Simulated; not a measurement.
A series of calculations on PtPb

### Relaxation

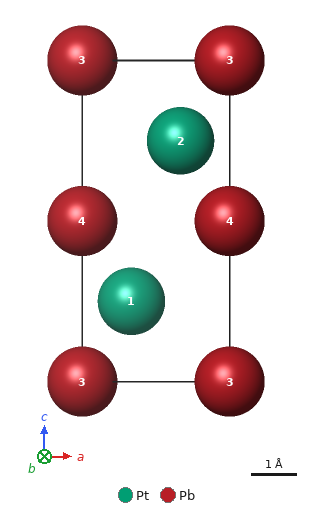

A crystal of PtPb (set up in P6_3/mmc), before the relaxation. A spheres-only model of the cell of the calculation, seen along the b axis.

Case: volume × 0.97, shape and atoms relaxed.

Method: DFT PBE, scalar-relativistic, plane waves, PAW.

Input
```yaml
crystal:
  lattice:
    - [3.8204789101, 0.0, 0.0]
    - [-1.9102394551, 3.3086317908, 0.0]
    - [0.0, 0.0, 7.2121895067]
  atoms:
    - { symbol: Pt, position: [0.3333333333, 0.6666666667, 0.25] }
    - { symbol: Pt, position: [0.6666666667, 0.3333333333, 0.75] }
    - { symbol: Pb, position: [0.0, 0.0, 0.0] }
    - { symbol: Pb, position: [0.0, 0.0, 0.5] }
basis:
  ecutwfc: 420
kpoints:
  mp_grid: { grid: [12, 12, 6] }
hamiltonian:
  xc: pbe
scf:
  occupations: { method: gaussian, width: 0.1 }
output:
  forces: true
  stress: true
  eigenvalues: true
relax:
  adjacent_minimum: "off"
  f_tol: 0.01
  max_steps: 30
  cell: { stress_tol: 0.1, fix: [volume] }
```

Run as
```bash
dft run input.yaml --threads 1 --pin off --max-ram 2560MiB --backend cpu --events-out ev --progress --plain --runs-dir out
```

Where does the relaxation end?

Answer. No atom moves by more than 0.005 Å relative to the cell. The drawn cell changes at constant volume: a = b 3.820 → 3.792 Å (−0.8 %), c 7.212 → 7.322 Å (+1.5 %). Near-neighbour distances that change, for instance: Pt1–Pb3 2.849 → 2.854 Å. The space group stays P6_3/mmc (No. 194). The energy falls by 0.8 meV per atom in 2 accepted moves (3 points after the start). All forces vanish by symmetry, so only the cell relaxes. Pressure: 2.68 GPa at the start and 2.30 GPa at the end. The SCF was repeated once at an unchanged geometry on a basis and grid sized afresh for the cell, which shifted the energy by less than 0.05 meV per atom at most.

Step by step:

```
step  E − E(0), meV/atom  pressure, GPa                      note
   0                0.00           2.68                          
   1               -0.75           2.40                          
   2               -0.82           2.30                          
   3               -0.82           2.30  same geometry, new basis
```

The end point in the same view:

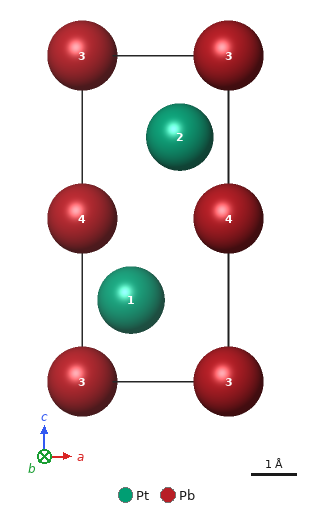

### Relaxation

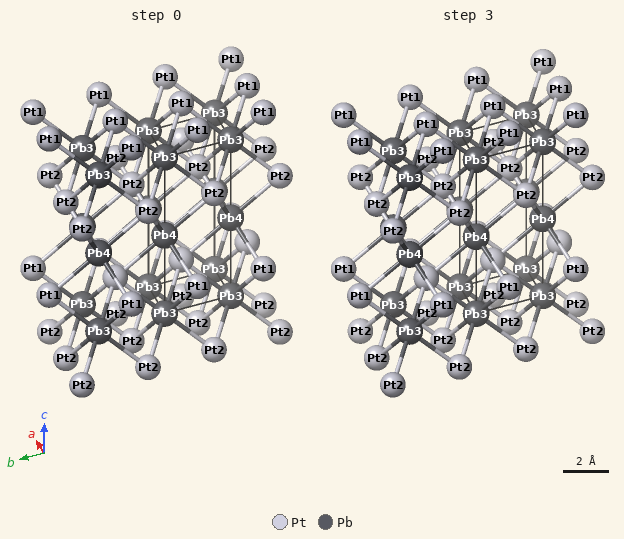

The structure of solid PtPb (set up in P6_3/mmc) before (left) and after (right) a relaxation, at one scale.

A ball-and-stick model of the cell of the calculation, repeated 1 × 2 × 1 with one cell outlined, seen from a free direction.

Case: volume × 1.03, shape and atoms relaxed.

Method: DFT PBE, scalar-relativistic, plane waves, PAW. Settings: plane-wave cutoff 420 eV; k-point mesh 12 × 12 × 6; occupations gaussian; smearing width 0.1 eV; no spin polarisation; cell relaxed at fixed volume; force threshold 0.01 eV/Å; at most 30 steps.

Q: What changed between the two?

A: After 2 accepted moves (3 points after the start) the energy has fallen by 0.7 meV per atom. All forces vanish by symmetry, so only the cell relaxes. The pressure goes from −2.20 to −1.92 GPa. The SCF was repeated once at an unchanged geometry on a basis and grid sized afresh for the cell, which shifted the energy by less than 0.05 meV per atom at most. The atoms keep their places relative to the cell (all moves are under 0.005 Å). The drawn cell changes at constant volume: a = b 3.898 → 3.926 Å (+0.7 %), c 7.358 → 7.250 Å (−1.5 %). The space group stays P6_3/mmc (No. 194). The run took 44 s on 1 thread of Intel(R) Xeon(R) Platinum 8488C (Sapphire Rapids) (shared host), peak memory 0.62 GiB.

### A change

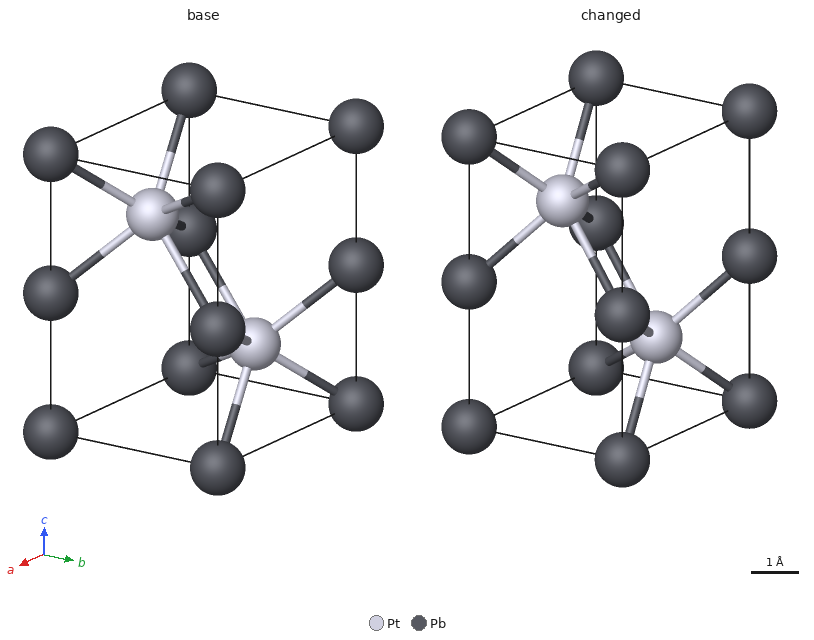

Left: solid PtPb (set up in P6_3/mmc). Right: the same structure after one change, at the same scale. The picture is a ball-and-stick view of the cell of the calculation, seen from a free direction.

These are results of DFT PBE, scalar-relativistic, plane waves, PAW, not measurements. Set-up: plane-wave cutoff 420 eV; k-point mesh 12 × 12 × 6; occupations gaussian; smearing width 0.1 eV; no spin polarisation.

Which change leads from the left to the right?

The volume is changed by −12.0 %. The cell's shape and the atoms are relaxed at that volume.

How do the computed properties respond?

Energy change: +91.5 meV per atom. The pressure goes from 0.0 to 11.3 GPa. Cell: a = b 3.859 → 3.544 Å (−8.2 %), c 7.286 → 7.605 Å (+4.4 %). Volume −12.0 %. The atoms keep their places relative to the cell (all moves are under 0.005 Å). Some distances before and after: Pb–Pt 2.878 → 2.793 Å. The space group stays P6_3/mmc (No. 194).
